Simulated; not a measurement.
Single-point calculation of VO2 (part 1 of 3)

System: VO2 (slab, 24 atoms in the cell).
Method: DFT PBE, scalar-relativistic, plane waves, PAW, spin-polarised.

The structure derives from an entry of the Crystallography Open Database. It belongs to a series of runs on one base structure; here: (1 0 1) slab cut from the bulk. Figures and captions count atoms from 1; the log counts them from 0 in places.

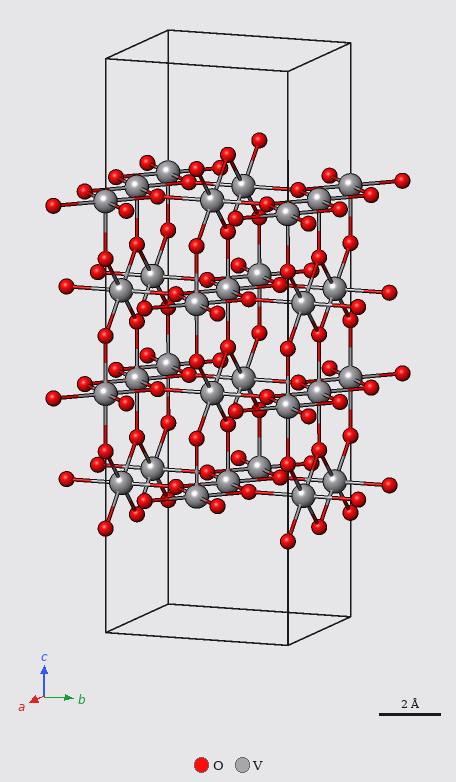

The structure (ball-and-stick view of the 2 × 1 repeat of the cell, with the vacuum cut short, seen slightly off an axis; bonded neighbours outside the cell are drawn too). An atom can appear more than once, as a periodic image. Near neighbours in the periodic cell (some may lie outside the picture): O has 2 V at 1.92 Å; O has 3 V at 1.92 to 1.94 Å; V has 5 O at 1.92 to 1.94 Å; V has 6 O at 1.92 to 1.94 Å.

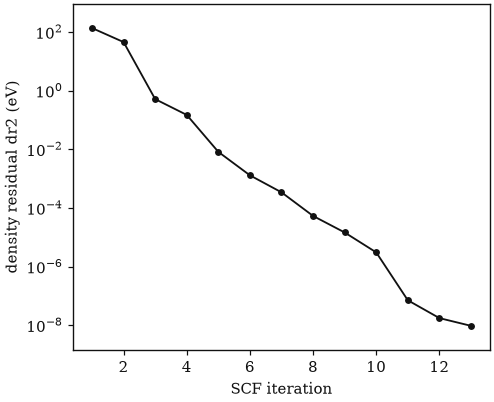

Convergence of the self-consistent field: density residual dr2 against the SCF iteration. The residual falls at every step.

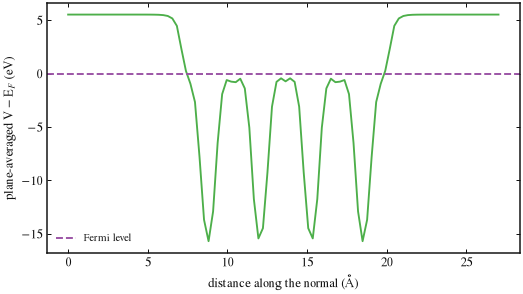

Plane average of the electrostatic potential energy of an electron across the cell, from the Fermi level. The vacuum level lies 5.52 eV above the Fermi level.

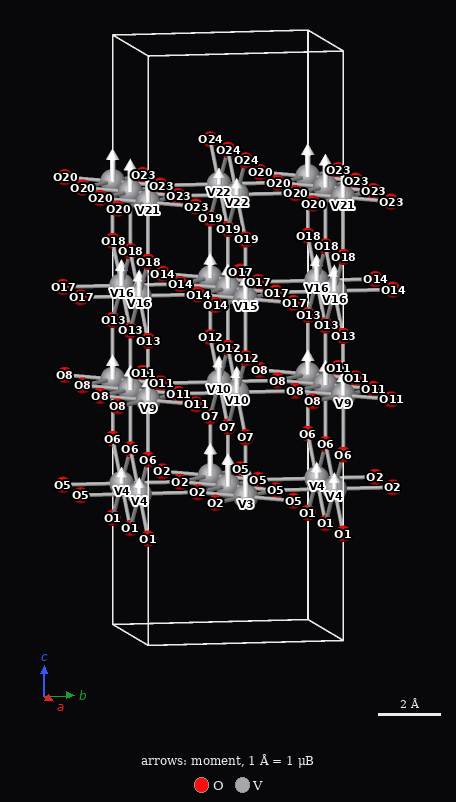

Magnetic moments of the sites as white arrows (ball-and-stick view of the 2 × 1 repeat of the cell, with the vacuum cut short, seen slightly off an axis; bonded neighbours outside the cell are drawn too; atoms are numbered from 1 in the order of the input); small moments hardly show. The run is collinear, so the axis drawn is arbitrary. Site moments: V3, V21 (1.10 μB); V10, V16 (0.87 μB); V9, V15 (0.83 μB); V4, V22 (0.55 μB); O1, O7, O18, O24 (−0.07 μB). They are counted near the atoms and needn't add up to the moment of the cell.

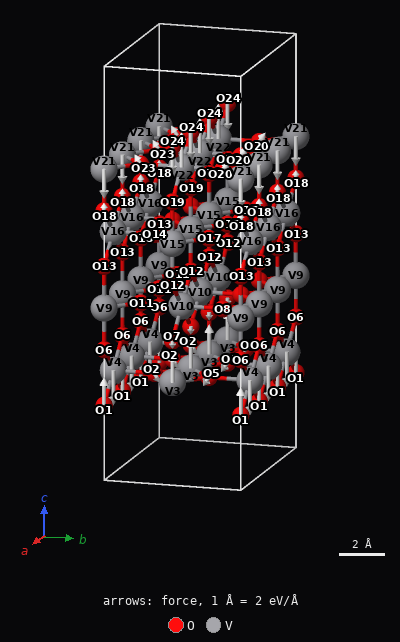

Forces on the atoms as white arrows (ball-and-stick view of the 3 × 1 repeat of the cell, with the vacuum cut short, seen slightly off an axis; atoms are numbered from 1 in the order of the input); the smallest are left out. The largest act on V4, V22 (3.29 eV/Å); V3, V21 (2.79 eV/Å); O1, O24 (2.64 eV/Å); O2, O5, O20, O23 (1.06 eV/Å). The geometry is not a stationary point of this energy.

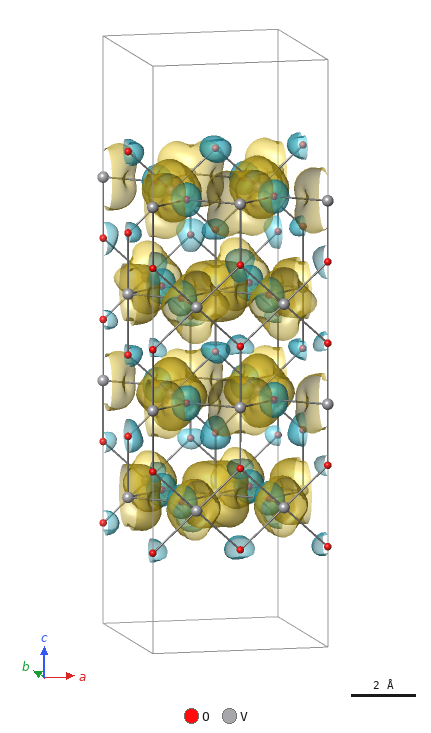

Isosurfaces of the magnetisation density (up minus down) at +0.04 (yellow) and −0.04 e/Å³ (cyan), seen slightly off an axis. Sticks mark near contacts. The cell of the calculation (24 atoms) carries 8.0 μB net. The plotted fields are those of the smooth pseudo-waves, so they aren't physical inside the PAW spheres.

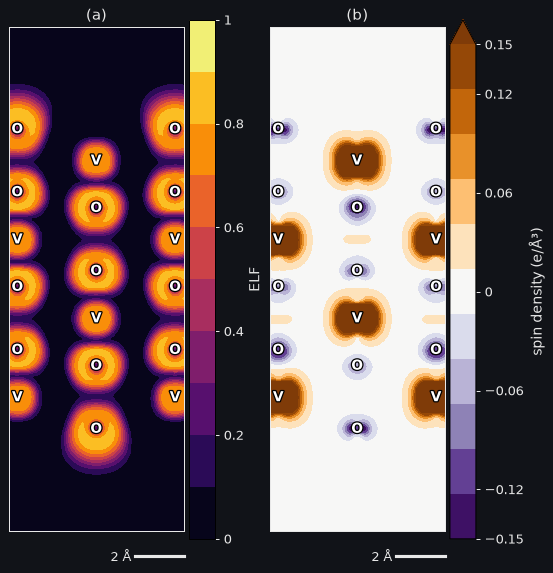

(a) ELF; (b) spin density on the (100) plane of the calculation cell, a cut from vacuum to vacuum. The section cuts through O and V sites. V–O (1.94 Å): the ELF is about 0.20 at the midpoint; a polar contact without a shared pair, in a metal. The strong features right at V lie inside the PAW spheres (semicore, d or f shells) and say nothing about bonding. The cell of the calculation (24 atoms) carries 8.0 μB net.

The input and output of the run follow.

### Input file
```yaml
crystal:
  lattice:
    - [2.8383342692, 0.0, 0.0]
    - [0.0, 6.4819179941, 0.0]
    - [0.0, 0.0, 27.3168769637]
  atoms:
    - { symbol: O, position: [0.0, 0.9996465559, 0.2745555434] }
    - { symbol: O, position: [0.5, 0.2997316602, 0.3219747152] }
    - { symbol: V, position: [0.0, 0.4997271971, 0.3220178646], spin: 0.92 }
    - { symbol: V, position: [0.5, 0.9997271971, 0.3220178646], spin: 0.92 }
    - { symbol: O, position: [0.5, 0.699722734, 0.322061014] }
    - { symbol: O, position: [0.0, 0.9998078383, 0.3694801857] }
    - { symbol: O, position: [0.0, 0.4993737529, 0.3932103004] }
    - { symbol: O, position: [0.5, 0.7994588573, 0.4406294721] }
    - { symbol: V, position: [0.0, 0.9994543942, 0.4406726215], spin: 0.92 }
    - { symbol: V, position: [0.5, 0.4994543942, 0.4406726215], spin: 0.92 }
    - { symbol: O, position: [0.5, 0.1994499311, 0.4407157709] }
    - { symbol: O, position: [0.0, 0.4995350354, 0.4881349426] }
    - { symbol: O, position: [0.0, 0.99910095, 0.5118650574] }
    - { symbol: O, position: [0.5, 0.2991860544, 0.5592842291] }
    - { symbol: V, position: [0.0, 0.4991815913, 0.5593273785], spin: 0.92 }
    - { symbol: V, position: [0.5, 0.9991815913, 0.5593273785], spin: 0.92 }
    - { symbol: O, position: [0.5, 0.6991771282, 0.5593705279] }
    - { symbol: O, position: [0.0, 0.9992622325, 0.6067896996] }
    - { symbol: O, position: [0.0, 0.4988281471, 0.6305198143] }
    - { symbol: O, position: [0.5, 0.7989132515, 0.677938986] }
    - { symbol: V, position: [0.0, 0.9989087884, 0.6779821354], spin: 0.92 }
    - { symbol: V, position: [0.5, 0.4989087884, 0.6779821354], spin: 0.92 }
    - { symbol: O, position: [0.5, 0.1989043253, 0.6780252848] }
    - { symbol: O, position: [0.0, 0.4989894296, 0.7254444566] }
basis:
  ecutwfc: 420
kpoints:
  mp_grid: { grid: [12, 6, 1] }
hamiltonian:
  xc: pbe
scf:
  occupations: { method: gaussian, width: 0.1 }
output:
  forces: true
  stress: true
  eigenvalues: true
  populations: true
  write_density: true
  write_potential: true
  elf: true
  volumetric_format: npy
magnetization:
  spin_polarized: true
efield:
  axis: 3
  dipole_correction: true
  ramp_width: 0.04
```

Command:
```bash
dft run input.yaml --threads 2 --pin off --max-ram 5120MiB --backend cpu --events-out ev --progress --plain --runs-dir out
```

### What the program printed
```
Engine: dft, aarch64-unknown-linux-gnu
Pseudopotentials: kind: paw
Pseudopotential: O, paw, valence charge 6, recommended cutoff 420 eV (normal), O.paw
Pseudopotential: V, paw, valence charge 13, recommended cutoff 420 eV (normal), V.paw
Functional definition: PBE
  parameter kappa = 0.804
  parameter beta = 0.06672455060314922
  exchange = pbe_x(kappa = kappa, mu = beta*pi^2/3)
  correlation = pbe_c(beta = beta)
Crystal: 24 atoms, lattice volume = 502.572 Å³
Basis set: ecut = 420 eV, 9839 PW (Γ), exchange–correlation on 40×90×384 points (8 copies of the dense FFT grid, shifted against one another)
Bands: 128, of which v1, the nominal top of the filled ones, is band 100 counted from 1 (99 counted from 0)
Symmetry: 2 space group operations
k-points: 28 of 72 (time reversal used)
Non-local potential: O, projectors of the file, l = 0: 2, l = 1: 2, l = 2: 1
Non-local potential: V, projectors of the file, l = 0: 3, l = 1: 2, l = 2: 3, l = 3: 1
PAW form: soft (Blöchl's): semilocal exchange-correlation on the pseudo side does not see the compensation charge
PAW one-centre angular grid: O, 110 points (default); XC on 64 Gauss nodes
PAW one-centre angular grid: V, 590 points (default); XC on 64 Gauss nodes
Initial density: superposition of atomic densities (neutral atoms: chi_scale 0, normalization atom)
Starting moments: Σ|m| = 7.36 μB on 8 of 24 sites
Initial wavefunctions: pseudopotential atomic-orbital guess
Functional: x = pbe(κ = 0.804, μ = 0.2195149727645171), c = pbe(β = 0.06672455060314922)
```

Timing: the PBE single point behind this (24 atoms in its input) took 6.6 min (wall time) on 2 threads of Arm Neoverse V2, with a peak memory of 2.6 GiB. The host was shared, and the program was a development build.
